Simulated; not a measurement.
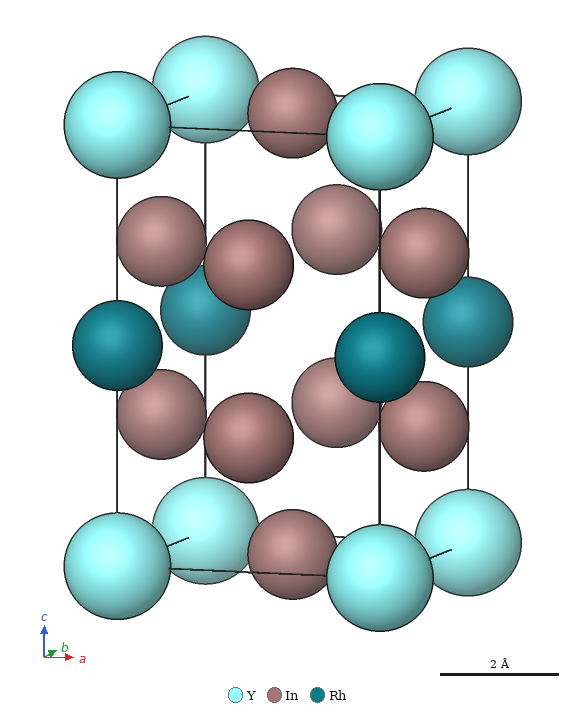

Spheres-only representation of a periodic structure, projected slightly off an axis. Atoms at the boundary of the conventional unit cell (the box) are drawn once for each face, edge or corner they touch.

### Which compound is drawn?

YIn₅Rh. The cell holds 1 Y, 5 In, 1 Rh, counting shared atoms by their share.

### Lattice type?

Primitive tetragonal.

### What is the Hermann-Mauguin symbol of the space group?

P4/mmm (No. 123), with Y on 1a, In on 4i, In on 1c and Rh on 1b.

Source of the structure: a structure listed in the Materials Project. It was relaxed at fixed volume with DFT r2SCAN, scalar-relativistic, plane waves, PAW.

Run time: the r2SCAN fixed-volume relaxation behind this (7 atoms in its input) took 81 s on 2 threads of virtual AMD Turin (Zen 5), with a peak memory of 1.1 GiB. The host was shared, and the program was a development build.
